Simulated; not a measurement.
Consider ZnAg.

```
Zn Ag
1.0
     3.14544    0.00000    0.00000
     0.00000    3.14544    0.00000
     0.00000    0.00000    3.14544
Zn Ag
1 1
Direct
  0.50000 0.50000 0.50000
  0.00000 0.00000 0.00000
```

Space group Pm-3m; computed pressure about −7 GPa in this cell; computed without spin polarisation.

Level of theory: DFT, LDA, PAW with the program's default frozen-core files, scalar-relativistic.

Predict the valence pseudo-density and electron localisation function between the atoms.

Zn–Ag (2.72 Å): ρ is about 0.25 e/Å³ halfway; the ELF is about 0.20 at the midpoint: no localised pair shows between them.

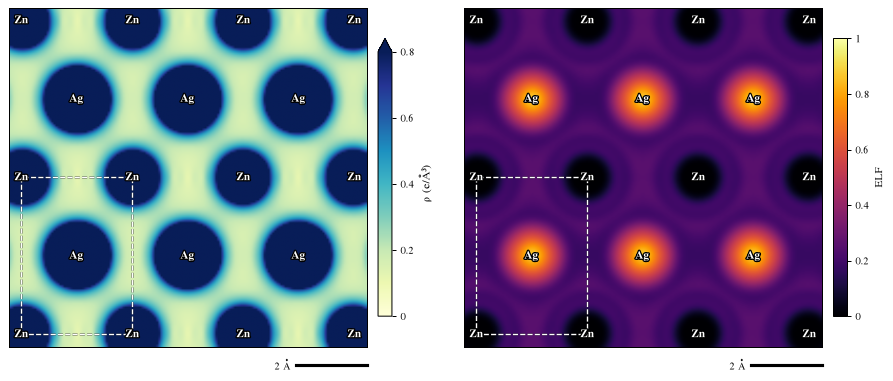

Computed valence pseudo-density and electron localisation function on the (11̄0) plane of the conventional cell, in this order. 

Core electrons are frozen (PAW), and the valence fields are smoothed inside the atomic spheres.

The run behind this (2 atoms in its input) needed 5.7 s of wall time on one thread of Arm Neoverse V2, with a peak memory of 0.38 GiB. The host was shared with other jobs. The program was a development build.
